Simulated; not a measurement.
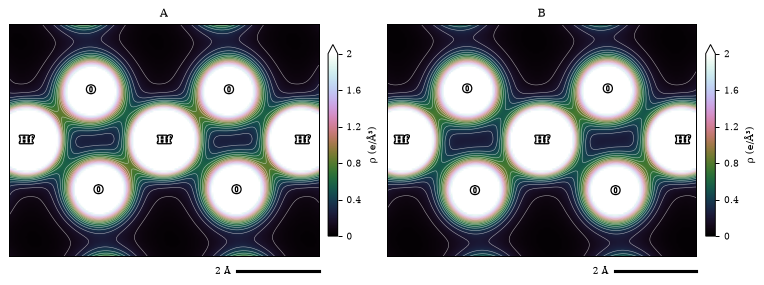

HfO2. The valence charge density (pseudo) of two cells that differ in size, on the (011̄) plane of each (indices in the axes of the calculation cell), at one length scale and on one colour scale: B has 10.4 Å³ an atom and A 9.8.

Theory: DFT PBEsol, scalar-relativistic, plane waves, PAW.

Core electrons are frozen (PAW), and the valence fields are smoothed inside the atomic spheres.

Question: What changes from the larger cell to the smaller?

Answer: From the larger cell to the smaller, the shortest Hf–O contact goes from 2.05 to 2.01 Å, and the density at its midpoint from 0.77 to 0.83 e/Å³; the pressure goes from 10 to 29 GPa; the Kohn–Sham gap goes from 3.8 eV to 3.9 eV.

PAW datasets: the set soft_1.

Of two timed runs behind this (PBEsol single point; inputs of 3 atoms), the shorter took 8.6 s of wall time and the longer 10 s, on one thread of Arm Neoverse N1. The hosts were shared with other jobs. The program was a development build.
